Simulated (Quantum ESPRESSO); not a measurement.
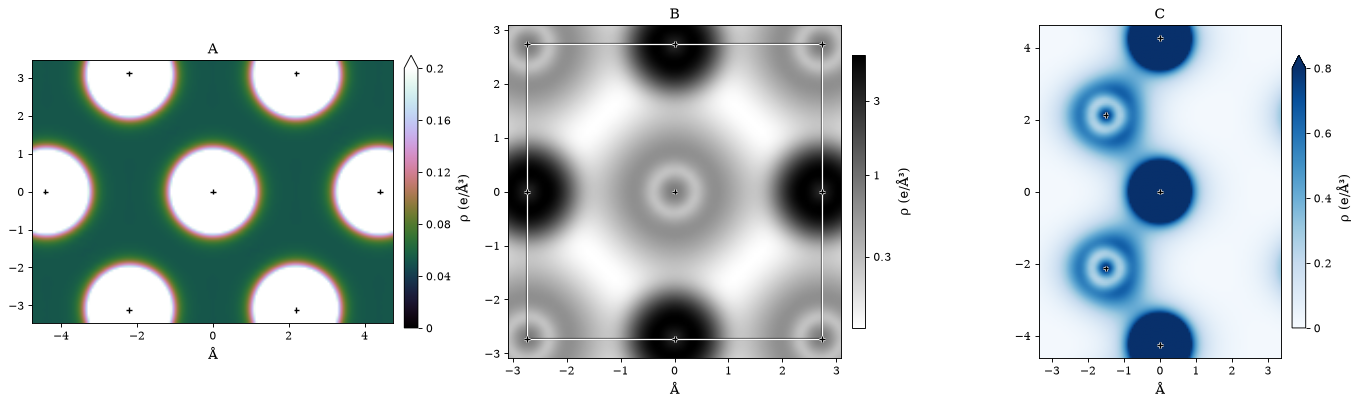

The valence charge density (pseudo) of 3 systems, each on a plane through atoms (crosses mark nuclei in the plane).

Method: Kohn-Sham DFT of a periodic cell, PBE, SSSP 1.3 efficiency PBE in Quantum ESPRESSO.

System 1: ScAs, the (100) plane of the conventional cell. Space group Fm-3m.

System 2: InAs, the (101) plane of the conventional cell. Space group F-43m; computed pressure about 4 GPa in this cell.

```xyz
8
Lattice="6.0360 0.0000 0.0000 0.0000 0.0000 -6.0360 0.0000 6.0360 0.0000" Properties=species:S:1:pos:R:3 pbc="T T T"
In    3.0180    0.0000   -3.0180
In    0.0000    3.0180   -3.0180
In    0.0000    0.0000    0.0000
In    3.0180    3.0180    0.0000
As    4.5270    1.5090   -4.5270
As    1.5090    4.5270   -4.5270
As    1.5090    1.5090   -1.5090
As    4.5270    4.5270   -1.5090
```

System 3: Ca, the (011̄) plane of the conventional cell. Space group I4/mmm; a cell that goes back to a database of computed crystals (as listed there, or changed since), not necessarily the ambient phase.

```
CELL_PARAMETERS angstrom
4.41041 0.00000 0.00000
0.00000 4.41041 0.00000
0.00000 0.00000 4.39223
ATOMIC_POSITIONS crystal
Ca 0.00000 0.00000 0.50000
Ca 0.50000 0.50000 0.00000
```

**Which map belongs to which system?**

Panel A is system 3, Ca: the plane holds Ca. Ca–Ca (3.81 Å): ρ at the midpoint is about 0.05 e/Å³. Panel B is system 1, ScAs: the plane holds As and Sc. Sc–As (2.73 Å): ρ is about 0.28 e/Å³ halfway. Panel C is system 2, InAs: the plane holds In and As. In–As (2.61 Å): ρ at the midpoint is about 0.42 e/Å³.

Time and hardware: 3 timed runs behind this (PBE single point) took 14 to 21 s of wall time each, on one thread of Intel Xeon 6975P-C (Granite Rapids). The hosts were shared with other jobs. The version of Quantum ESPRESSO was 7.5.
